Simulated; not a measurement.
A periodic structure is given below.

```
CELL_PARAMETERS angstrom
4.27958 0.00000 0.00000
-2.13979 3.70622 0.00000
0.00000 0.00000 31.20170
ATOMIC_POSITIONS crystal
Ge 0.33333 0.66667 0.06684
Sb 0.33333 0.66667 0.27123
Te 0.00000 0.00000 0.00087
Te 0.00000 0.00000 0.21257
Te 0.66667 0.33333 0.11516
Ge 0.00000 0.00000 0.40017
Sb 0.00000 0.00000 0.60456
Te 0.66667 0.33333 0.33420
Te 0.66667 0.33333 0.54591
Te 0.33333 0.66667 0.44849
Ge 0.66667 0.33333 0.73350
Sb 0.66667 0.33333 0.93790
Te 0.33333 0.66667 0.66754
Te 0.33333 0.66667 0.87924
Te 0.00000 0.00000 0.78183
```

### Work out the structure from the coordinates.

Its composition is GeSbTe₃. Space group: R3m (No. 160). Lattice: rhombohedral (trigonal R). It has 15 atoms to the cell (3 Ge, 3 Sb, 9 Te). About every Ge there are six Te in a distorted octahedral arrangement at 2.89 to 3.22 Å. Each Sb atom is coordinated by six Te in an octahedral arrangement at 3.07 to 3.16 Å. Te takes three kinds of site: 3a with three Ge and three Sb in a distorted octahedral arrangement (3.22 Å to Ge, 3.16 Å to Sb); 3a with three Sb in a trigonal pyramidal arrangement at 3.07 Å; 3a with three Ge in a trigonal pyramidal arrangement at 2.89 Å. The contacts within bonding distance build GeSbTe3 layers parallel to (001).

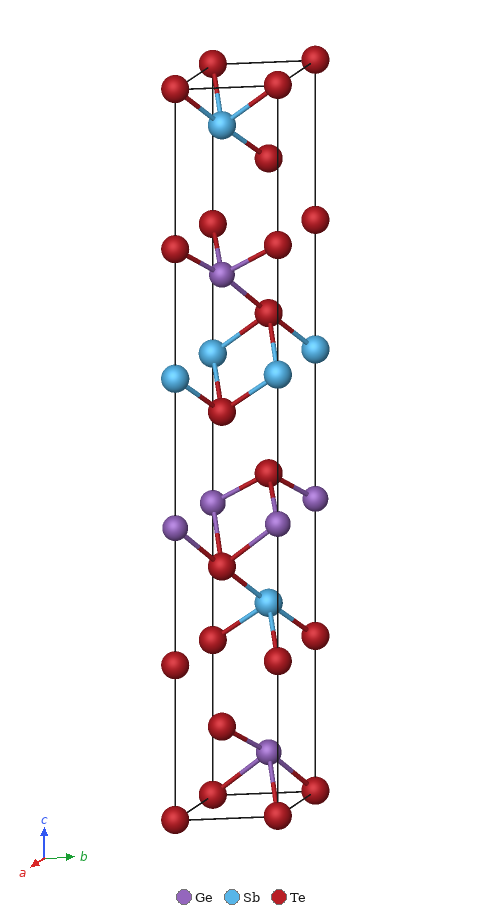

Structure drawing (ball-and-stick), viewed slightly off an axis. Lines trace the edges of the conventional unit cell. Colours: germanium purple, antimony blue, tellurium red.

The model was built from a structure listed in the Materials Project. The cell was then strained or its atoms displaced on purpose. It was the input of a calculation with the program.

The PBE single point behind this (5 atoms in its input) took 27 s on 2 threads of Intel Xeon 6975P-C (Granite Rapids), with a peak memory of 1.2 GiB. Launch command: `dft run input.yaml --threads 2 --pin off --max-ram 5120MiB --backend cpu --events-out ev --progress --plain --runs-dir out`. The host was shared with other jobs. The program was a development build.
